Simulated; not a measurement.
# A series of single points on Al$_{2}$O$_{3}$

System: Al$_{2}$O$_{3}$ (Pnnm, 10 atoms in the cell).
Method: DFT r2SCAN, scalar-relativistic, plane waves, PAW, no spin polarisation.

The 9 runs differ only in the geometry, by a strain of the cell at fixed fractional positions. Against run 5, the strain is εxx = −0.98 η and εyy = η. The structure derives from a Materials Project entry.

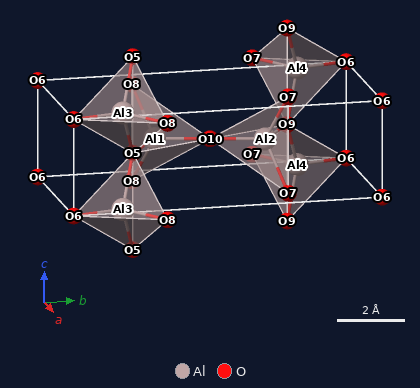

Figure 1. The structure of run 5 (polyhedral view of the cell of the calculation, seen slightly off an axis; polyhedra are completed across the faces of the cell; atoms are numbered from 1 in the order of the input). An atom can appear more than once, as a periodic image.

**Input of run 5**
```yaml
crystal:
  lattice:
    - [4.6752443716, 0.0, 0.0]
    - [0.0, 9.5127118645, 0.0]
    - [0.0, 0.0, 2.9954281823]
  atoms:
    - { symbol: Al, position: [0.4149577251, 0.3307998761, 0.5] }
    - { symbol: Al, position: [0.5850422749, 0.6692001239, 0.5] }
    - { symbol: Al, position: [0.9149577251, 0.1692001239, 0.0] }
    - { symbol: Al, position: [0.0850422749, 0.8307998761, 0.0] }
    - { symbol: O, position: [0.7326465181, 0.2226010545, 0.5] }
    - { symbol: O, position: [0.0, 0.0, 0.0] }
    - { symbol: O, position: [0.7673534819, 0.7226010545, 0.0] }
    - { symbol: O, position: [0.2326465181, 0.2773989455, 0.0] }
    - { symbol: O, position: [0.2673534819, 0.7773989455, 0.5] }
    - { symbol: O, position: [0.5, 0.5, 0.5] }
basis:
  ecutwfc: 500
kpoints:
  mp_grid: { grid: [6, 4, 8] }
hamiltonian:
  xc: r2scan
scf:
  occupations: { method: gaussian, width: 0.05 }
output:
  forces: true
  stress: true
  eigenvalues: true
```

Command:
```bash
dft run input.yaml --threads 2 --pin off --max-ram 5120MiB --backend cpu --events-out ev --progress --plain --runs-dir out
```

Lattice vectors (Å) and fractional positions of run 5:
```
   4.675244    0.000000    0.000000
   0.000000    9.512712    0.000000
   0.000000    0.000000    2.995428
Al  0.414958  0.330800  0.500000
Al  0.585042  0.669200  0.500000
Al  0.914958  0.169200  0.000000
Al  0.085042  0.830800  0.000000
O   0.732647  0.222601  0.500000
O   0.000000  0.000000  0.000000
O   0.767353  0.722601  0.000000
O   0.232647  0.277399  0.000000
O   0.267353  0.777399  0.500000
O   0.500000  0.500000  0.500000
```

Run 4 differs from it as follows:
```diff
-    - [4.6752443716, 0.0, 0.0]
-    - [0.0, 9.5127118645, 0.0]
+    - [4.7215339199, 0.0, 0.0]
+    - [0.0, 9.4166238658, 0.0]
```

**Results, with one run withheld**

| run | strain parameter η (%) | free energy per atom, from the lowest run given (meV) | pressure (GPa) | gap on the mesh (eV) |
| --- | --- | --- | --- | --- |
| 1 | −3.0303 | 31.77 | 3.33 | 4.51 |
| 2 | −2.5253 | 23.67 | 2.83 | 4.46 |
| 3 | −2.0202 | 16.74 | 2.36 | 4.42 |
| 4 | −1.0101 | ? | ? | ? |
| 5 | 0.0000 | 0.14 | 0.70 | 4.22 |
| 6 | 2.0202 | 0.00 | −0.61 | 4.02 |
| 7 | 3.0303 | 5.60 | −1.14 | 3.91 |
| 8 | 4.0404 | 14.74 | −1.60 | 3.80 |
| 9 | 5.0505 | 27.24 | −1.98 | 3.69 |

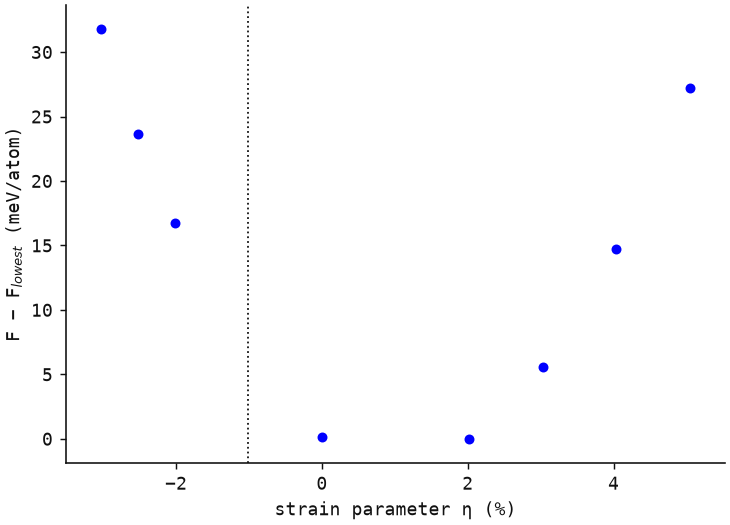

Figure 2. Free energy per atom of the runs given; the dotted line marks run 4.

Estimate the energy of run 4 from the others.

A cubic polynomial in the coordinate, fitted to the 8 runs given, misses them by at most 0.02 meV per atom. With x = η − 0.8207, it reads F = −1.828 − 0.76799 x + 1.9414 x² − 0.032081 x³ (meV per atom). At run 4 it gives 6.28 meV per atom, and the run itself gives 6.27. The fit has its minimum at η = 1.0195 %. The gap on the mesh goes, without turning, from 4.51 eV in run 1 to 3.69 eV in run 9; run 4 has 4.32 eV. These are gaps of this functional on this mesh, which can miss the band edges; they aren't the measured gap.

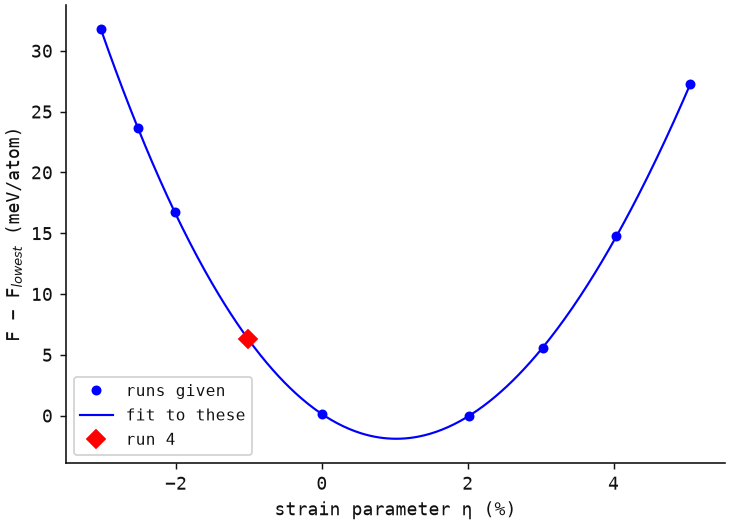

Figure 3. The fit and the withheld run.

**Output, shortened to warnings, some set-up lines, iterations and results (run 4)**
```
Basis set: ecut = 500 eV, 3369 PW (Γ), exchange–correlation on 144×288×96 points (64 copies of the dense FFT grid, shifted against one another)
Symmetry: 8 space group operations
k-points: 60 of 192
Initial density: superposition of atomic densities (neutral atoms: chi_scale 0, normalization atom), corrected by the library's trained network
[...]
SCF iter   1: F=—  HF=-5588.919222 eV  |F-HF|=—  |Δ(HF+E_count)|=         —  Δρ=6.26e-3  dr2=5.45e-2  dr2_τ=6.39e-1  ethr=1.77e-3  ⟨swp⟩=6.6  Hψ=10429  notcnv=0  defer=24
SCF iter   2: F=—  HF=-5589.213501 eV  |F-HF|=—  |Δ(HF+E_count)|=   2.94e-1  Δρ=3.97e-3  dr2=1.28e-2  dr2_τ=1.59e-3  ethr=1.13e-4  ⟨swp⟩=3.0  Hψ=4748  notcnv=0  defer=194
SCF iter   3: F=—  HF=-5589.211757 eV  |F-HF|=—  |Δ(HF+E_count)|=   1.74e-3  Δρ=9.40e-4  dr2=1.32e-3  dr2_τ=1.82e-4  ethr=2.68e-5  ⟨swp⟩=1.7  Hψ=2002  notcnv=0  defer=74
SCF iter   4: F=—  HF=-5589.211590 eV  |F-HF|=—  |Δ(HF+E_count)|=   1.67e-4  Δρ=3.55e-4  dr2=1.34e-4  dr2_τ=2.04e-5  ethr=2.75e-6  ⟨swp⟩=2.0  Hψ=3046  notcnv=0  defer=74
SCF iter   5: F=—  HF=-5589.211581 eV  |F-HF|=—  |Δ(HF+E_count)|=   8.58e-6  Δρ=1.04e-4  dr2=2.03e-5  dr2_τ=1.78e-6  ethr=2.80e-7  ⟨swp⟩=2.0  Hψ=3046  notcnv=0  defer=74
SCF iter   6: F=—  HF=-5589.211586 eV  |F-HF|=—  |Δ(HF+E_count)|=   4.66e-6  Δρ=3.77e-5  dr2=2.55e-6  dr2_τ=1.15e-7  ethr=4.24e-8  ⟨swp⟩=2.2  Hψ=3002  notcnv=0  defer=74
SCF iter   7: F=—  HF=-5589.211587 eV  |F-HF|=—  |Δ(HF+E_count)|=   8.88e-7  Δρ=1.72e-5  dr2=4.39e-7  dr2_τ=1.53e-8  ethr=5.30e-9  ⟨swp⟩=2.1  Hψ=3282  notcnv=0  defer=74
SCF iter   8: F=-5589.211587 eV  HF=-5589.211587 eV  |F-HF|=1.19e-8  |Δ(HF+E_count)|=   3.75e-8  Δρ=4.63e-6  dr2=3.31e-8  dr2_τ=5.37e-10  ethr=2.08e-10  ⟨swp⟩=8.4  Hψ=8091  …
SCF 1 converged in 8 iterations: F = -5589.211587 eV  dr2 = 3.31e-8
SCF converged after 8 iterations
Free energy (F): -5589.211587 eV
Harris-Foulkes:  -5589.211587 eV  (|F-HF|=1.19e-8)
Internal energy: -5589.211587 eV  (E = F + TS)
E sigma→0 (E₀):  -5589.211587 eV
Fermi energy:    4.829639 eV
--- Per-component energies (eV) ---
  E_band       = -211.896296
  E_kinetic    = 1180.006374
  E_local      = -3015.562770  (includes V_loc(G=0)·N_el)
  E_nonlocal   = 323.121323
  E_hartree    = 1133.130816
  E_xc         = -594.944830
  E_vxc        = -771.541588  (∫ρ·V_xc dr)
  E_paw        = -2858.640949  (= ΣΔE_a)
  E_vpaw       = -242.791643  (= ΣTr[D̂ρ^β])
  E_aug_tail   = 0.006236  (compensation charges beyond the density's cutoff)
  E_vtau       = 48.594706  (kinetic-family band-sum trace: ∫τ·v_τ [+ j·A + Jᵃ·Aᵃ] dr)
  E_ewald      = -1755.895709
  E_core_change = -0.432078  (= ΣΔE_core)
  E_smearing   = -0.000000  (= −TS)
  E_closure    = 0.000000  (closes the sum)
  Σ components = -5589.211587   (vs F -5589.211587, Δ=0.00e0)
--- Forces (eV/Å), atoms counted from 1 ---
  atom   1  Al    -0.16547963    -1.03923272     0.00000000
  atom   2  Al     0.16547963     1.03923272     0.00000000
  atom   3  Al    -0.16547963     1.03923272     0.00000000
  atom   4  Al     0.16547963    -1.03923272     0.00000000
  atom   5  O     -0.04509779     0.04194895     0.00000000
  atom   6  O     -0.00000000     0.00000000     0.00000000
  atom   7  O      0.04509779     0.04194895     0.00000000
  atom   8  O     -0.04509779    -0.04194895     0.00000000
  atom   9  O      0.04509779    -0.04194895     0.00000000
  atom  10  O     -0.00000000     0.00000000     0.00000000
  max |Σ_I F_I| component: 2.29e-16 eV/Å
--- Stress (GPa, compression-positive) ---
       -2.002367       0.000000       0.000000
        0.000000       7.821898       0.000000
        0.000000       0.000000      -1.377368
  P = ⅓ Tr σ = 1.4807 GPa (14.807 kbar)
```

Run times: 9 timed runs behind this (r2SCAN single point; inputs of 10 atoms) needed 17 to 19 s of wall time each (median 18 s), on 2 threads of Arm Neoverse V2. The hosts were shared, and the program was a development build.
